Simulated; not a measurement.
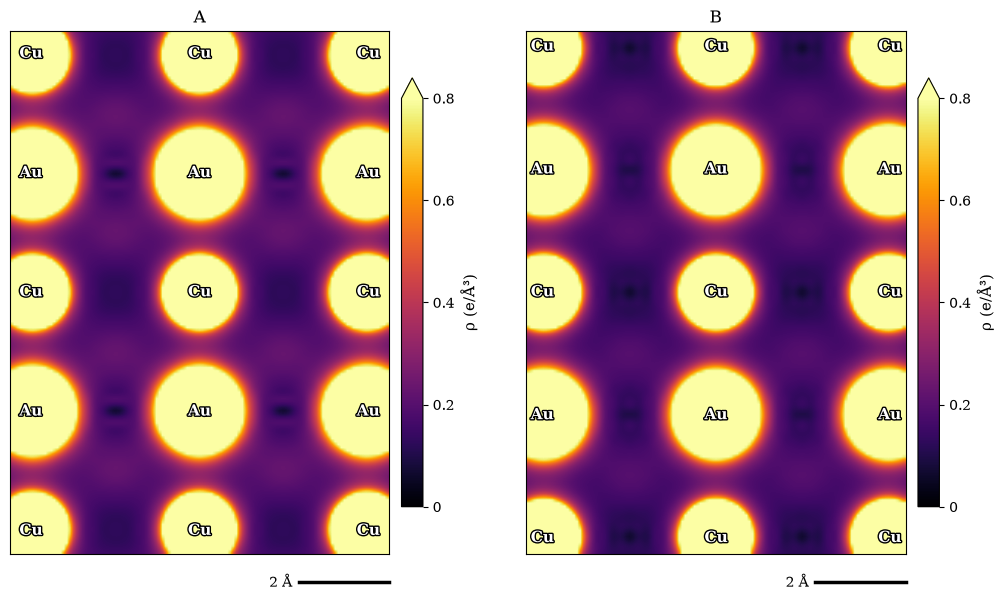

Cu$_{3}$Au. The valence pseudo-density of two cells that differ in size, on the (101) plane of each (indices in the axes of the calculation cell), at one length scale and on one colour scale; one has 13.1 and the other 14.3 Å³ an atom.

These are results of DFT PBE, scalar-relativistic, plane waves, PAW, not measurements.

The density is the valence pseudo-density of a PAW calculation; it isn't the true density close to the nuclei.

**Which panel shows the smaller cell, and what does the compression change?**

Panel A is the smaller cell, by 8 % in volume. From the larger cell to the smaller, the shortest Cu–Au contact goes from 2.73 to 2.65 Å, and the density at its midpoint from 0.29 to 0.34 e/Å³; the pressure goes from −7 to 4.7 GPa.

Cost: two timed runs behind this (PBE single point; inputs of 4 atoms) took 18 s of wall time each, on one thread (processor not recorded). The program was a development build.
